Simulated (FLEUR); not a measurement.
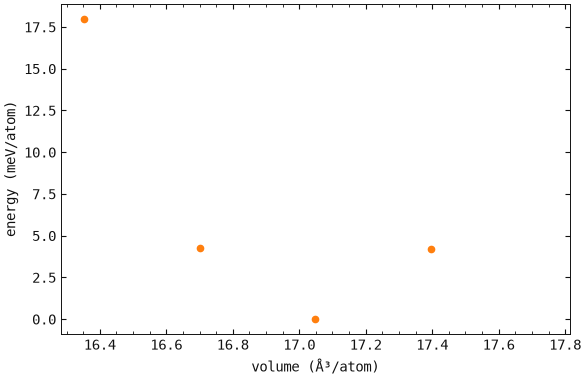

The plot gives the computed energy against volume for TaAs, space group I4_1md (No. 109).

Cell as given: a = 6.353 Å, b = 6.353 Å, c = 6.353 Å, α = 148.55°, β = 148.55°, γ = 45.07°; 4 atoms.

Method: all-electron LAPW DFT, no spin polarisation; energies at scaled volumes of the given cell, shape and fractions fixed, counted from the fit's minimum, third-order Birch-Murnaghan fit (FLEUR MaX-R8.1 (later development tree)). Level: PBEsol.

k mesh 11×11×11; occupations Fermi–Dirac; smearing width 0.05 eV; potentials all electron; program settings basis FLAPW, kmax 4.95 1/bohr.

The point at volume 17.74 Å³/atom is left out of the plot. What does the calculation give there?

```tsv
volume (Å³/atom)	energy (meV/atom)
17.74	16.03
```

Keep in mind: the atomic fractions, and in a volume scan the shape, are frozen while scaling, which makes layered, chain and framework solids too stiff.
